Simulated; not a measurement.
# CdI2: relaxation and set-up runs

Aim: relax CdI2, then run the references that a scan would need.

Computed with an electronic-structure code (DFT r2SCAN, scalar-relativistic, plane waves, PAW, unless a step's input says otherwise).

## 1. The starting structure

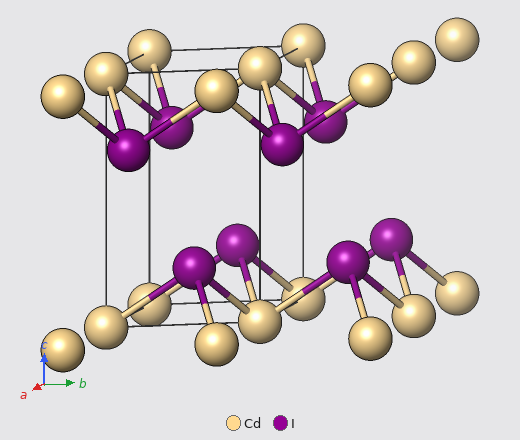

Start, viewed slightly off an axis; cadmium orange, iodine purple. 2×2×1 cells are drawn. Atoms on the faces are drawn again on the opposite ones.

As a file:

```
Cd I
1.0
     4.24400    0.00000    0.00000
    -2.12200    3.67541    0.00000
     0.00000    0.00000    6.85900
Cd I
1 2
Direct
  0.00000 0.00000 0.00000
  0.33333 0.66667 0.24920
  0.66667 0.33333 0.75080
```

The structure comes from the Crystallography Open Database.

## 2. A first look at the start

input.yaml reads:

```yaml
crystal:
  lattice:
    - [4.2439992147, 0.0, 0.0]
    - [-2.1219996073, 3.6754111335, 0.0]
    - [0.0, 0.0, 6.859]
  atoms:
    - { symbol: Cd, position: [0.0, 0.0, 0.0] }
    - { symbol: I, position: [0.3333333333, 0.6666666667, 0.2492] }
    - { symbol: I, position: [0.6666666667, 0.3333333333, 0.7508] }
basis:
  ecutwfc: 500
kpoints:
  mp_grid: { grid: [6, 6, 4] }
hamiltonian:
  xc: r2scan
scf:
  occupations: { method: gaussian, width: 0.1 }
output:
  forces: true
  stress: true
  eigenvalues: true
```

On the command line:

```bash
$ dft run input.yaml --threads 1 --pin off --max-ram 2048MiB --backend cpu --events-out ev --progress --plain --runs-dir out
```

Log, shortened:

```text
Warning: RAYON_NUM_THREADS=1 ignored (pool sized by the plan → 1); use --threads N
[...]
Pseudopotentials: kind: paw
Pseudopotential: Cd, paw, valence charge 20, recommended cutoff 500 eV (meta_gga), Cd.paw
Pseudopotential: I, paw, valence charge 17, recommended cutoff 500 eV (meta_gga), I.paw
Functional definition: r2SCAN
[...]
Crystal: 3 atoms, lattice volume = 106.990 Å³
Basis set: ecut = 500 eV, 2731 PW (Γ), exchange–correlation on 128×128×216 points (64 copies of the dense FFT grid, shifted against one another)
Bands: 33, of which v1, the nominal top of the filled ones, is band 27 counted from 1 (26 counted from 0)
Symmetry: 12 space group operations
[...]
SCF iter   6: F=-23326.390352 eV  HF=-23326.390352 eV  |F-HF|=1.03e-9  |Δ(HF+E_count)|=   7.74e-7  Δρ=8.94e-6  dr2=6.41e-8  dr2_τ=3.25e-9  ethr=1.85e-10  ⟨swp⟩=7.1  Hψ=3845  notcnv=0
[...]
SCF converged after 6 iterations
Free energy (F): -23326.390352 eV
[...]
E sigma→0 (E₀):  -23326.390352 eV
Fermi energy:    7.342719 eV
[...]
--- Forces (eV/Å), atoms counted from 1 ---
  atom   1  Cd     0.00000000    -0.00000000     0.00000000
  atom   2  I     -0.00000000     0.00000000     0.05114276
  atom   3  I      0.00000000    -0.00000000    -0.05114276
[...]
--- Stress (GPa, compression-positive) ---
        1.087904      -0.000000       0.000000
       -0.000000       1.087904       0.000000
       -0.000000       0.000000       1.184777
  P = ⅓ Tr σ = 1.1202 GPa (11.202 kbar)
--- Band table (eV; the first three rows and the last of 24) ---
[...]
```

Run time: 12 s. Hardware: 1 thread of Intel Xeon Platinum 8259CL at 2.50GHz (Skylake/Cascade Lake), shared host; peak memory 0.69 GiB.

From the probe: pressure 1.1 GPa, largest force 0.05 eV/Å, gap on this mesh 2.85 eV.

(Part 1 of 3 ends here.)
